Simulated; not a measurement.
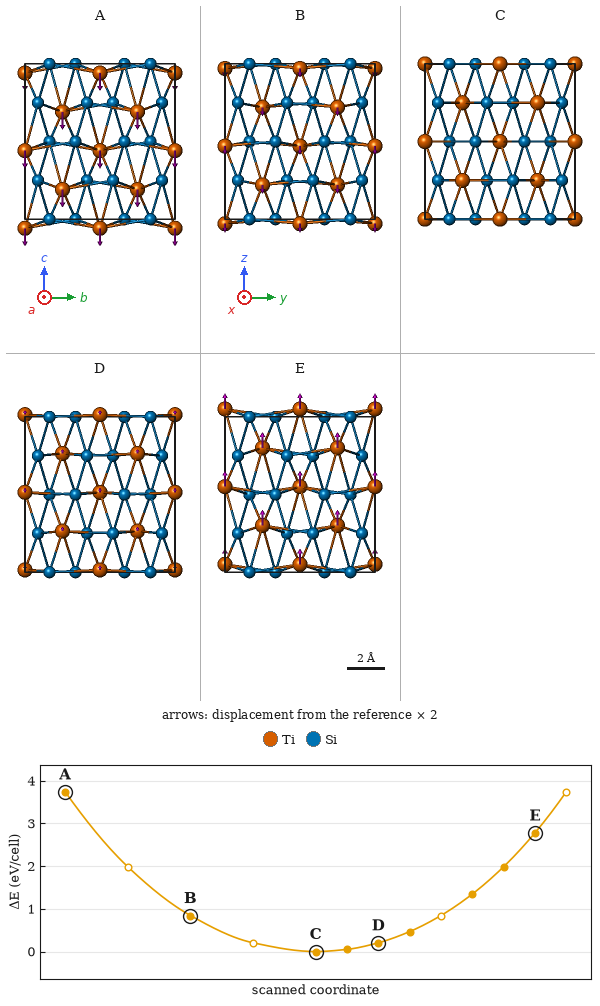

A scan of a crystal of TiSi$_{2}$ (Fddd) along one coordinate. Hollow markers are points alike by symmetry, not computed again. A ball-and-stick model of the conventional cell (4 times the calculation's cell), seen along the a axis. Purple arrows: displacements from the reference. Lengths and directions refer to the drawn axes.

These are results of DFT PBE, scalar-relativistic, plane waves, PAW, not measurements. Settings: plane-wave cutoff 420 eV; k-point mesh 14 × 14 × 14; occupations gaussian; smearing width 0.15 eV; no spin polarisation. Energies (free energies at the smearing named) are counted from the relaxed crystal.

> Which coordinate changes from frame to frame?

The whole Ti sublattice is shifted rigidly, along Cartesian [0 0 1], all else fixed. In the frames the displacement is −0.50 Å (A), −0.25 Å (B), 0.00 Å (C), 0.125 Å (D), 0.4375 Å (E). Of the computed points the lowest is at the displacement 0.00 Å, 0.00 eV/cell. At the ends of the scan the energy is 3.74 eV/cell (−0.50 Å) and 3.74 eV/cell (0.50 Å). A fit over the points gives a curvature at zero of about 26 eV/Å² per cell. The well is symmetric. At the highest point the shortest interatomic distance is 2.16 Å, against 2.53 Å in the reference. The distortion takes the space group from Fddd to Fdd2.

Run times: 9 of the runs behind this (PBE single point; inputs of 6 atoms) took 15 to 27 s of wall time each (median 26 s), on one thread of AMD EPYC 9R45 (Zen 5). Launch command: `dft run input.yaml --threads 1 --pin off --max-ram 2560MiB --backend cpu --events-out ev --progress --plain --runs-dir out`. The hosts were shared with other jobs. The program was a development build.
